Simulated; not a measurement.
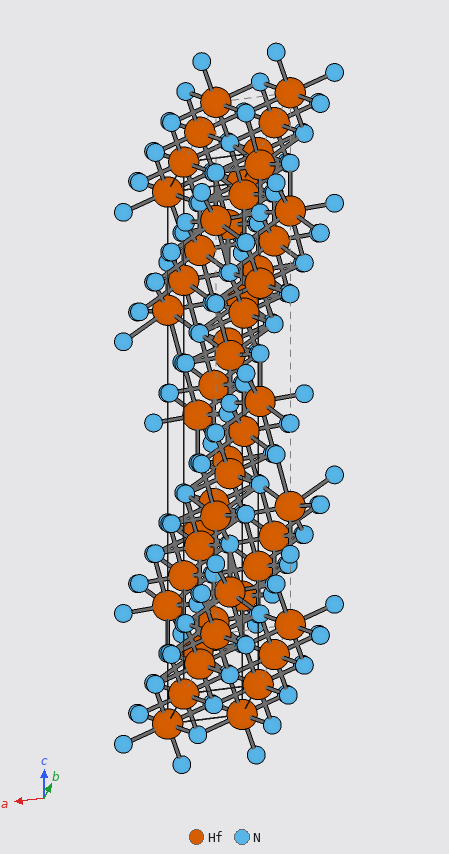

An orthographic ball-and-stick view of the structure, from a general direction. The picture spans 1×3×1 cells, one conventional unit cell being drawn with solid lines. Some atoms of the next cells are drawn as well.

Hf₃N₄, space group R-3m (No. 166), a = 3.38 Å, b = 3.38 Å, c = 24.95 Å, α = 90.00°, β = 90.00°, γ = 120.00°.

Electronic-structure method: unnamed code, DFT PBEsol, scalar-relativistic, plane waves, PAW. Parameters: an energy cutoff of 420 eV, k-points about 0.18 Å⁻¹ apart, Gaussian smearing of 0.05 eV, no spin polarisation.

### Is it conducting or gapped at this level?

A semiconductor at this level, with a gap of 0.98 eV on the k-mesh (the true edges may lie between mesh points, so the gap can be somewhat smaller).

### What is the pressure at this volume?

The computed pressure is 0.0 GPa, close to zero.

The cell started as a structure listed in the Materials Project. Earlier steps of the study, as a rule a relaxation of our own, may have changed the cell and positions, so they can lie some per cent off the listed ones. It went into a calculation with the program.

Cost: a run of the PBEsol single point behind this (7 atoms in its input) needed 36 s on 2 threads of Arm Neoverse V2, with a peak memory of 0.83 GiB. The command was `dft run input.yaml --threads 2 --pin off --max-ram 5120MiB --backend cpu --events-out ev --progress --plain --runs-dir out`. The host was shared, so the time is rough. The program was a development build.
